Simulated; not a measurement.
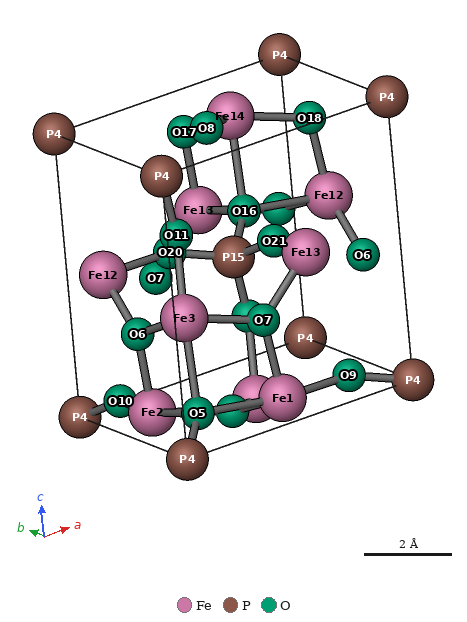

The input geometry (ball-and-stick view of the cell of the calculation, seen slightly off an axis; atoms are numbered from 1 in the order of the input). Near neighbours in the crystal (not all of them lie inside the picture): Fe has 5 O at 1.94 to 2.25 Å; P has 4 O at 1.54 to 1.59 Å; O has 3 Fe at 2.25 Å and 1 P at 1.59 Å; O has 3 Fe at 1.94 to 1.95 Å; O has 1 Fe at 1.94 Å and 1 P at 1.54 Å.

**Run report: Fe$_{3}$PO$_{7}$, single-point calculation (part 1 of 2)**

The run: single-point calculation of Fe$_{3}$PO$_{7}$ (R3m, 22 atoms in the cell). Method and program: DFT PBE+U, scalar-relativistic, plane waves, PAW, Ueff = 4 eV on Fe d, spin-polarised.

The structure derives from an entry of the Crystallography Open Database. Figures and captions count atoms from 1; the log counts them from 0 in places.

### Input
```yaml
crystal:
  lattice:
    - [4.0826695056, -2.3571303381, 4.6575540858]
    - [0.0, 4.7142606762, 4.6575540857]
    - [-4.0826695056, -2.3571303381, 4.6575540858]
  atoms:
    - { symbol: Fe, position: [0.4663426349, 0.0750136146, 0.0750136146], spin: 5.0 }
    - { symbol: Fe, position: [0.0750136146, 0.4663426349, 0.0750136146], spin: 5.0 }
    - { symbol: Fe, position: [0.0750136146, 0.0750136146, 0.4663426349], spin: 5.0 }
    - { symbol: P, position: [-0.0001555533, -0.0001555533, -0.0001555533] }
    - { symbol: O, position: [0.1137323592, 0.1137323592, 0.1137323592] }
    - { symbol: O, position: [0.005539916, 0.383122559, 0.383122559] }
    - { symbol: O, position: [0.383122559, 0.005539916, 0.383122559] }
    - { symbol: O, position: [0.383122559, 0.383122559, 0.005539916] }
    - { symbol: O, position: [0.7597686279, 0.072299834, 0.072299834] }
    - { symbol: O, position: [0.072299834, 0.7597686279, 0.072299834] }
    - { symbol: O, position: [0.072299834, 0.072299834, 0.7597686279] }
    - { symbol: Fe, position: [0.9663426349, 0.5750136146, 0.5750136146], spin: -5.0 }
    - { symbol: Fe, position: [0.5750136146, 0.9663426349, 0.5750136146], spin: -5.0 }
    - { symbol: Fe, position: [0.5750136146, 0.5750136146, 0.9663426349], spin: -5.0 }
    - { symbol: P, position: [0.4998444467, 0.4998444467, 0.4998444467] }
    - { symbol: O, position: [0.6137323592, 0.6137323592, 0.6137323592] }
    - { symbol: O, position: [0.505539916, 0.883122559, 0.883122559] }
    - { symbol: O, position: [0.883122559, 0.505539916, 0.883122559] }
    - { symbol: O, position: [0.883122559, 0.883122559, 0.505539916] }
    - { symbol: O, position: [1.2597686279, 0.572299834, 0.572299834] }
    - { symbol: O, position: [0.572299834, 1.2597686279, 0.572299834] }
    - { symbol: O, position: [0.572299834, 0.572299834, 1.2597686279] }
basis:
  ecutwfc: 420
  ecutrho_ratio: 4
kpoints:
  mp_grid: { grid: [4, 4, 4] }
hamiltonian:
  xc: pbe
  hubbard: { sites: [{ species: Fe, l: d, u_eff: 4.0 }] }
  pseudopotentials: { kind: paw, frozen_core: stored }
scf:
  occupations: { method: gaussian, width: 0.05 }
  lower_state_search: "off"
output:
  forces: true
  stress: true
  eigenvalues: true
  populations: true
  hubbard: { sites: [{ species: Fe, l: d }] }
magnetization:
  spin_polarized: true
checkpoint:
  read: start.run
  write: ck
  compress: false
  write_wavefunctions: false
  write_every: 100000
```

Run on 8 threads of Intel Xeon (Granite Rapids), 32 GiB of memory available, shared host.

Run as:
```bash
dft run input.yaml --threads 8 --pin off --max-ram 22528MiB --backend cpu --events-out ev --progress --plain --runs-dir out
```

### Log
```
Fe: projections on atomic orbitals take those of the free atom [Ne] 3s2 3p6 3d6 4s2, of charge +0.00 (hamiltonian.pseudopotentials.projection_atoms); the dataset's partial waves leave at most 1.1e-6 of an orbital's norm unspanned inside its sphere
P: projections on atomic orbitals take those of the free atom [Ne] 3s2 3p3, of charge +0.00 (hamiltonian.pseudopotentials.projection_atoms); the dataset's partial waves leave at most 1.0e-7 of an orbital's norm unspanned inside its sphere
O: projections on atomic orbitals take those of the free atom [He] 2s2 2p4, of charge +0.00 (hamiltonian.pseudopotentials.projection_atoms); the dataset's partial waves leave at most 1.9e-8 of an orbital's norm unspanned inside its sphere
Engine: dft, x86_64-unknown-linux-gnu
Pseudopotentials: kind: paw
Pseudopotential: Fe, paw, valence charge 16, recommended cutoff 420 eV (normal), Fe.paw
Pseudopotential: P, paw, valence charge 5, recommended cutoff 420 eV (normal), P.paw
Pseudopotential: O, paw, valence charge 6, recommended cutoff 420 eV (normal), O.paw
Functional definition: PBE
  parameter kappa = 0.804
  parameter beta = 0.06672455060314922
  exchange = pbe_x(kappa = kappa, mu = beta*pi^2/3)
  correlation = pbe_c(beta = beta)
Crystal: 22 atoms, lattice volume = 268.929 Å³
Basis set: ecut = 420 eV, 5253 PW (Γ), exchange–correlation on 90×90×90 points (8 copies of the dense FFT grid, shifted against one another)
Bands: 132, of which v1, the nominal top of the filled ones, is band 95 counted from 1 (94 counted from 0)
Symmetry: 6 space group operations
Space group: R3m (ITA 160), of the structure as read, at distance tolerance 6.5e-5 Å
Magnetic group: BNS 160.68 (UNI 1298), of the structure as read, at distance tolerance 6.5e-5 Å
k-points: 13 of 64 (time reversal used)
Non-local potential: Fe, projectors of the file, l = 0: 3, l = 1: 2, l = 2: 3, l = 3: 1
Non-local potential: P, projectors of the file, l = 0: 2, l = 1: 2, l = 2: 2
Non-local potential: O, projectors of the file, l = 0: 2, l = 1: 2, l = 2: 1
PAW form: soft (Blöchl's): semilocal exchange-correlation on the pseudo side does not see the compensation charge
PAW one-centre angular grid: Fe, 590 points (default); XC on 64 Gauss nodes
PAW one-centre angular grid: P, 110 points (default); XC on 64 Gauss nodes
PAW one-centre angular grid: O, 110 points (default); XC on 64 Gauss nodes
Initial density: read from a saved state, or passed on in memory by an earlier SCF of this step, an earlier step, the calling program or the single point that the run made first
Stability of the state it starts from, as read at its close in the collinear treatment: not read negative (Ritz values of 1 − χ₀K, real part plus size of imaginary part, from 0.69 to 0.73, by its mixing steps under the symmetry group of the SCF that read it); its run was given moments
Starting moments: Σ|m| = 30 μB on 6 of 22 sites; this step starts from the density that it was given
Initial wavefunctions: pseudopotential atomic-orbital guess
Functional: x = pbe(κ = 0.804, μ = 0.2195149727645171), c = pbe(β = 0.06672455060314922)
the translation (0.5, 0.5, 0.5) carries every atom to within crystal.symmetry.tolerance of an atom of its element with the starting moment reversed, but both spin channels are solved: the run starts from a saved state that isn't shown to keep it, or this solve from the single point that its walk made first
iter 1 solved again at ethr=9.65e-7 eV; its pass at ethr=3.10e-3 eV (dr2=1.83e-3 eV) is discarded
SCF iter   1: F=—  HF=-36328.279333 eV  |F-HF|=—  |Δ(HF+E_count)|=         —  Δρ=2.91e-4 (↑2.91e-4 ↓2.90e-4)  dr2=4.11e-4  dr2_m=1.08e-4  M=0.000 μB ∫|m|=27.443 μB  β_m=0.30  ethr=9.65e-7  ⟨swp⟩=3.6  Hψ=25197  notcnv=0
preconditioner: auto → Resta (q_TF=auto, 2.575 Å⁻¹)  ε∞=5.0  [insulator: Δε(μ)=2.209 eV  Ē_g=13.488 eV  σ=0.050 eV  W_gap=1.00  n_scr=86 (ndim 8)  ℏωp=27.0 eV  f_vac=0.113  D(μ)=0.00/eV (n_scr^D=0)  ε∞_Penn≈5.0]
spin=Collinear: Resta preconditioning applied to the charge; magnetization (m = ρ↑ − ρ↓) channel mixes plain (no charge-response kernel on spin).
SCF iter   2: F=—  HF=-36328.279320 eV  |F-HF|=—  |Δ(HF+E_count)|=   1.33e-5  Δρ=1.70e-4 (↑1.70e-4 ↓1.69e-4)  dr2=6.76e-5  dr2_m=4.91e-5  M=0.000 μB ∫|m|=27.446 μB  β_m=0.43  ethr=2.17e-7  ⟨swp⟩=2.2  Hψ=4399  notcnv=0
SCF iter   3: F=—  HF=-36328.279183 eV  |F-HF|=—  |Δ(HF+E_count)|=   1.37e-4  Δρ=1.01e-4 (↑1.01e-4 ↓1.01e-4)  dr2=2.70e-5  dr2_m=1.65e-5  M=0.000 μB ∫|m|=27.445 μB  β_m=0.51  ethr=3.56e-8  ⟨swp⟩=2.1  Hψ=5234  notcnv=0
SCF iter   4: F=—  HF=-36328.279199 eV  |F-HF|=—  |Δ(HF+E_count)|=   1.58e-5  Δρ=3.81e-5 (↑3.81e-5 ↓3.80e-5)  dr2=6.44e-6  dr2_m=1.78e-6  M=0.000 μB ∫|m|=27.447 μB  β_m=0.50  ethr=1.42e-8  ⟨swp⟩=2.0  Hψ=5007  notcnv=0
SCF iter   5: F=—  HF=-36328.279200 eV  |F-HF|=—  |Δ(HF+E_count)|=   1.25e-6  Δρ=1.20e-5 (↑1.20e-5 ↓1.19e-5)  dr2=5.67e-7  dr2_m=2.04e-7  M=0.000 μB ∫|m|=27.447 μB  β_m=0.75  ethr=3.39e-9  ⟨swp⟩=2.0  Hψ=5360  notcnv=0
SCF iter   6: F=-36328.279200 eV  HF=-36328.279200 eV  |F-HF|=1.03e-9  |Δ(HF+E_count)|=   1.50e-7  Δρ=1.74e-6 (↑1.74e-6 ↓1.69e-6)  dr2=1.82e-8  dr2_m=1.12e-9  M=0.000 μB ∫|m|=27.447 μB  ethr=5.26e-11  ⟨swp⟩=5.9  Hψ=15639  notcnv=0
SCF 1 converged in 6 iterations: F = -36328.279200 eV  dr2 = 1.82e-8
  greatest PAW one-centre occupation: 1.002 electrons in one spin orbital (limit 2), on the Fe atom at site 1 (counted from 0), in its partial waves of l = 1
```

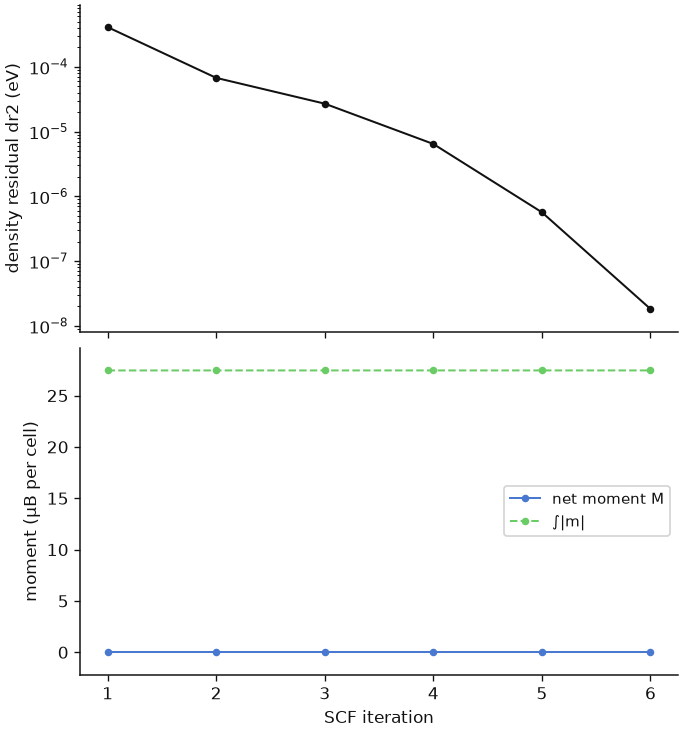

Convergence of the self-consistent field: density residual dr2 and magnetic moment against the SCF iteration. The residual falls at every step. The net moment stays at 0.0 μB per cell.

```
SCF converged after 6 iterations
Magnetization: 0.0000 μB (95.0000 up, 95.0000 down)
Absolute magnetization: 27.4502 μB (∫|ρ↑−ρ↓|, with the PAW one-centre terms)
Spin contamination: 14.4154 ħ² per cell (⟨S²⟩ above its minimum at these occupations)
Per-site moments (μB) at R_I (Å): [(3.812538581319266, 0.7986226337952907), (3.8125385813192696, 0.7986226337952907), (3.8125385813192687, 0.7986226337952909), (0.014709967274557425, 0.6346643564412632), (0.11470082449924197, 0.6564184013274672), (0.1257585174012899, 0.8001428023750329), (0.12575851740128985, 0.8001428023750333), (0.12575851740129076, 0.8001428023750329), (0.09392706405777253, 0.6346643564412632), (0.09392706405777265, 0.6346643564412634), (0.09392706405777237, 0.6346643564412632), (-3.8125370930899907, 0.7986226337952906), (-3.8125370930899916, 0.79862263379529), (-3.812537093089995, 0.798622633795291), (-0.014710024681663103, 0.6346643564412631), (-0.11470084721873891, 0.6564184013274672), (-0.12575973911942193, 0.8001428023750325), (-0.1257597391194217, 0.8001428023750332), (-0.125759739119422, 0.8001428023750325), (-0.09392735726741609, 0.6346643564412631), (-0.09392735726741508, 0.6346643564412632), (-0.09392735726741541, 0.6346643564412631)]
Free energy (F): -36328.279200 eV
Harris-Foulkes:  -36328.279200 eV  (|F-HF|=1.03e-9)
Internal energy: -36328.279200 eV  (E = F + TS)
E sigma→0 (E₀):  -36328.279200 eV
Fermi energy:    7.235958 eV
--- Per-component energies (eV) ---
  E_band       = -2763.789034
  E_kinetic    = 4612.363076
  E_local      = -24483.172445  (includes V_loc(G=0)·N_el)
  E_nonlocal   = 2080.972796
  E_hartree    = 9845.542599
  E_xc         = -1839.773385
  E_vxc        = -2318.303285  (∫ρ·V_xc dr)
  E_hubbard    = 8.672516  (on-site DFT+U / exact-exchange correction)
  E_vhub       = -52.449312  (the Hubbard potential's part of the band-sum identity)
  E_paw        = -11549.525227  (= ΣΔE_a)
  E_vpaw       = -2294.309938  (= ΣTr[D̂ρ^β])
  E_aug_tail   = 0.041762  (compensation charges beyond the density's cutoff)
  E_ewald      = -15003.400893
  E_smearing   = -0.000000  (= −TS)
  E_closure    = -0.000000  (closes the sum)
  Σ components = -36328.279200   (vs F -36328.279200, Δ=0.00e0)
--- Forces (eV/Å), atoms counted from 1 ---
  atom   1  Fe     0.03008510    -0.01736964    -0.32668200
  atom   2  Fe     0.00000000     0.03473928    -0.32668200
  atom   3  Fe    -0.03008510    -0.01736964    -0.32668200
  atom   4  P      0.00000000    -0.00000000    -0.07489100
  atom   5  O      0.00000000     0.00000000     0.09637005
  atom   6  O     -0.14906669     0.08606369     0.30102764
  atom   7  O     -0.00000000    -0.17212739     0.30102764
  atom   8  O      0.14906669     0.08606369     0.30102764
  atom   9  O      0.00599412    -0.00346071     0.01850897
  atom  10  O      0.00000000     0.00692142     0.01850897
  atom  11  O     -0.00599412    -0.00346071     0.01850897
  atom  12  Fe     0.03008862    -0.01737167    -0.32669078
  atom  13  Fe     0.00000000     0.03474334    -0.32669078
  atom  14  Fe    -0.03008862    -0.01737167    -0.32669078
  atom  15  P      0.00000000    -0.00000000    -0.07488740
  atom  16  O      0.00000000     0.00000000     0.09636307
  atom  17  O     -0.14906626     0.08606344     0.30102619
  atom  18  O     -0.00000000    -0.17212689     0.30102619
  atom  19  O      0.14906626     0.08606344     0.30102619
  atom  20  O      0.00598742    -0.00345684     0.01850875
  atom  21  O      0.00000000     0.00691368     0.01850875
  atom  22  O     -0.00598742    -0.00345684     0.01850875
  max |Σ_I F_I| component: 5.10e-5 eV/Å
--- Stress (GPa, compression-positive) ---
       -1.451096      -0.000000      -0.000000
       -0.000000      -1.451096      -0.000000
       -0.000000      -0.000000      -2.719671
  P = ⅓ Tr σ = -1.8740 GPa (-18.740 kbar)
--- Band table (eV; the first three rows and the last of 26) ---
  k-point 0 ↑: bands = ["-84.6377", "-84.6371", "-84.6371", "-79.7144", "-79.7137", "-79.7137", "-50.6914", "-50.6871", "-50.6871", "-50.6267", "-50.6267", "-50.6225", "-50.4704", "-50.4655", "-50.4655", "-45.8259", "-45.8259", "-45.8194", "-45.8183", "-45.8120", "-45.8120", "-45.7306", "-45.7238", "-45.7238", "-14.2577", "-14.0406", "-11.9202", "-11.7796", "-11.7796", "-11.7096", "-11.5503", "-11.5503", "-10.8960", "-10.7367", "-10.7367", "-10.4993", "-10.3812", "-10.3812", "-2.9653", "-2.0736", "-1.2289", "-1.2289", "-0.8954", "-0.4993", "-0.4948", "-0.4948", "-0.3152", "-0.2795", "-0.2795", "-0.0059", "-0.0059", "0.2067", "0.2578", "0.2578", "0.3953", "0.3953", "0.4649", "1.1262", "1.1262", "1.2822", "1.3679", "2.3494", "2.3494", "2.8250", "2.8250", "2.8390", "3.1158", "3.2188", "3.2188", "3.3916", "3.5171", "3.5171", "3.5398", "3.6674", "3.6674", "3.9538", "4.1527", "4.1527", "4.4740", "4.4740", "4.4884", "4.7812", "4.8864", "4.8864", "5.1097", "5.1097", "5.3624", "5.3624", "5.5714", "5.5714", "5.6004", "5.6058", "5.8502", "5.8502", "5.9608", "8.4134", "8.4134", "8.4413", "8.6287", "8.7110", "8.7999", "8.7999", "8.8752", "8.8752", "9.1977", "9.1977", "9.2008", "9.3843", "9.4190", "9.4190", "10.9366", "13.8898", "13.8898", "15.0193", "15.2057", "15.3551", "15.3557", "15.3557", "15.8884", "15.8884", "15.9047", "16.2641", "16.7126", "16.7126", "16.8876", "17.0621", "17.0621", "17.7397", "17.7397", "18.2384", "18.3686", "18.5096"]
```

Timing: the PBE+U single point behind this (22 atoms in its input) took 9.6 s of wall time on 8 threads of Intel Xeon 6975P-C (Granite Rapids). The machine was shared, and the program was a development build.
